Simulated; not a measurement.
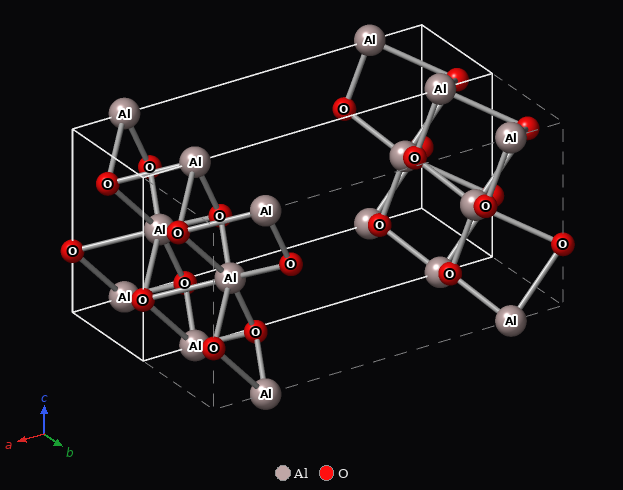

Shown here is a ball-and-stick view of the crystal, taken from a general direction. The solid frame is a single conventional unit cell within a 1×2×1 block. Cell: a = 9.320 Å, b = 2.862 Å, c = 4.586 Å, α = 90.00°, β = 90.00°, γ = 90.00°.

Summary of the structure:

- The solid is Al2O3.
- Its lattice is base-centred orthorhombic, its space group Amm2 (No. 38).
- With Z = 2, the cell contains 4 Al, 6 O.
- Counting atoms within bonding range gives coordination numbers of Al 6 and O 3 to 6 (mean 4.0).

Provenance: a structure listed in the Materials Project. The cell was then strained or its atoms displaced on purpose. It went into a calculation with the program.

At this level of theory the cell isn't at rest (compressed, at 17 GPa and force components up to 1.6 eV/Å), so its distances can differ from those at equilibrium, the more so the softer the solid.

The PBEsol single point behind this (5 atoms in its input) took 13 s of wall time on one thread of Intel Xeon Platinum 8259CL (Skylake/Cascade Lake), with a peak memory of 0.46 GiB. The host was shared with other jobs. The program was a development build.
